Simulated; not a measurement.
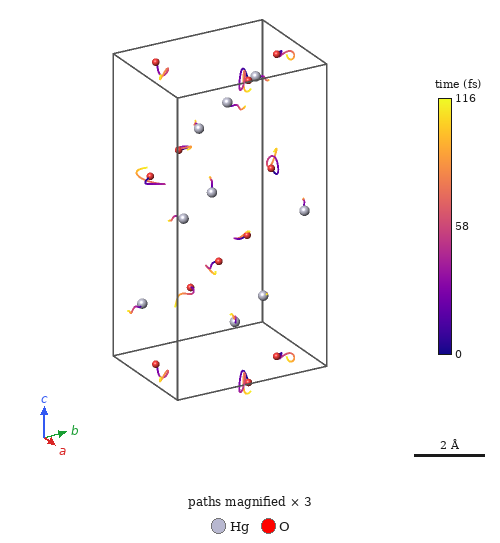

First-principles dynamics of an 18-atom cell of HgO (set up in P3_121), 116 fs long. Lines trace each atom's path, coloured by time; spheres stand at the starting positions. The excursions are magnified 3 times. Seen slightly off an axis in the simulation cell.

Method: DFT PBE+D3(BJ), scalar-relativistic, plane waves, PAW. Set-up: plane-wave cutoff 420 eV; k-point mesh 2 × 2 × 2; Fermi-Dirac smearing 0.0388 eV; volume 1.01 times that of the reference crystal; constant energy (NVE); velocities drawn for 450 K; time step 4 fs.

Input file:
```yaml
crystal:
  lattice:
    - [-5.4404944054, -3.1410709095, 0.0]
    - [5.4404944054, -3.1410709094, 0.0]
    - [0.0, 0.0, 8.8647212305]
  atoms:
    - { symbol: Hg, position: [0.5064851333, 0.2532425667, 0.5] }
    - { symbol: Hg, position: [0.1731518, 0.5865759, 0.5] }
    - { symbol: Hg, position: [0.8398184667, 0.9199092333, 0.5] }
    - { symbol: Hg, position: [0.4134241, 0.8268482, 0.1666666667] }
    - { symbol: Hg, position: [0.0800907667, 0.1601815333, 0.1666666667] }
    - { symbol: Hg, position: [0.7467574333, 0.4935148667, 0.1666666667] }
    - { symbol: Hg, position: [0.4134241, 0.5865759, 0.8333333333] }
    - { symbol: Hg, position: [0.0800907667, 0.9199092333, 0.8333333333] }
    - { symbol: Hg, position: [0.7467574333, 0.2532425667, 0.8333333333] }
    - { symbol: O, position: [0.3062623733, 0.1531311867, 0.0] }
    - { symbol: O, position: [0.97292904, 0.48646452, 0.0] }
    - { symbol: O, position: [0.6395957067, 0.8197978533, 0.0] }
    - { symbol: O, position: [0.51353548, 0.02707096, 0.6666666667] }
    - { symbol: O, position: [0.1802021467, 0.3604042933, 0.6666666667] }
    - { symbol: O, position: [0.8468688133, 0.6937376267, 0.6666666667] }
    - { symbol: O, position: [0.51353548, 0.48646452, 0.3333333333] }
    - { symbol: O, position: [0.1802021467, 0.8197978533, 0.3333333333] }
    - { symbol: O, position: [0.8468688133, 0.1531311867, 0.3333333333] }
basis:
  ecutwfc: 420
kpoints:
  mp_grid: { grid: [2, 2, 2], shift: [0.5, 0.5, 0.5] }
hamiltonian:
  xc: pbe
  dispersion: d3bj
scf:
  occupations: { method: fermi_dirac, width: 0.0388 }
  lower_state_search: "off"
  convergence: { dr2_threshold: 1.0e-07 }
output:
  forces: true
  stress: true
md:
  timestep: 4.0
  n_steps: 29
  ensemble: nve
  temperature: 450.0
  initial_velocities: maxwell_boltzmann
  seed: 60603
```

Run as
```bash
dft run input.yaml --threads 4 --pin off --max-ram 5120MiB --backend cpu --events-out ev --progress --plain --runs-dir out
```

What do the traces tell about the motion?

Answer. Root-mean-square distances from the starting positions over the second half, with the common drift of all atoms taken out: Hg 0.16 Å, O 0.13 Å. The run lasts only 116 fs, too short to tell vibration from diffusion. The mean temperature in the second half is 193 K (standard deviation 39 K). The potential energy is still drifting at the end, so the run hasn't reached equilibrium. The potential energy in the second half lies on average 31.8 meV per atom above the first frame. The mean pressure there is 0.2 GPa. The total energy stays between 0 and 0.85 meV per atom of its start. A straight-line fit has a slope that amounts to +0.1 meV per atom over 116 fs (0.3 % of the mean kinetic energy), and the ripple about it is 2.2 % of the kinetic energy's fluctuation. With a drift under 2 % and a ripple under 7 %, the integration is accurate. The time step of 4 fs is long for the fastest vibrations here (lightest element oxygen).

The run took 4 min on 4 threads of Arm Neoverse N1, with other jobs on the host, peak memory 1.1 GiB.
